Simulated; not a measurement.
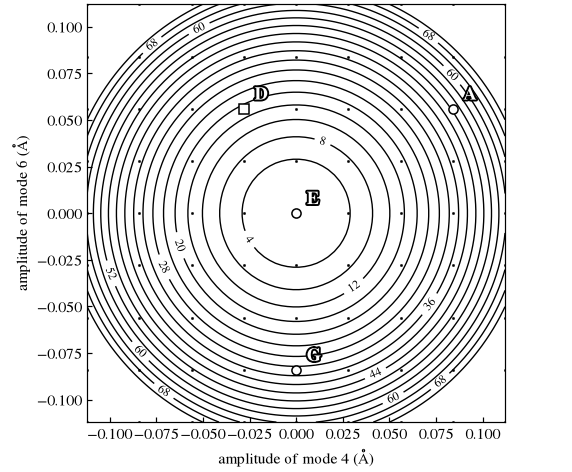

MgRh (Pm-3m, No. 221; 2 atoms in the cell). The energy is mapped over two normal modes frozen in (zone-centre modes of the 2-atom cell of this scan). First axis: amplitude of mode 4 (293 cm⁻¹), largest displacement. Second axis: amplitude of mode 6 (293 cm⁻¹), largest displacement. Nothing is relaxed (the cell and all other modes fixed). The grid has 9 × 9 points; 15 points were computed and 66 follow by symmetry. Points are written as (first, second). Energies are in meV per cell, from the lowest grid point. The calculation used an electronic-structure code, DFT LDA, scalar-relativistic, plane waves, PAW. Settings: cutoff 520 eV, k-mesh 14×14×14, gaussian smearing 0.15 eV, no spin polarisation.

In the figure: contour lines labelled in meV (none above 72), dots at the grid points, lettered points. Between grid points the surface is interpolated.

Is A the lowest point of the computed grid?

No. A lies 49 meV above the lowest grid point, which is at (0.000 Å, 0.000 Å).

What kind of point is each of A, D, E, G: minimum, saddle, maximum or slope?

A: on a slope; D: on a slope; E: minimum; G: on a slope. (In these two coordinates alone; a stationary point may lie a little off the grid point.)

Rank the lettered points by energy, lowest first.

E (0 meV), D (19 meV), G (33 meV), A (49 meV).

Run time: the run behind this (2 atoms in its input) took 9.6 min (wall time) on one thread of AMD EPYC 7R43 (Zen 3). Launch command: `dft run input.yaml --threads 1 --pin off --max-ram 2048MiB --backend cpu --events-out ev --progress --plain --runs-dir out`. The host was shared, so the time is rough. The program was a development build.
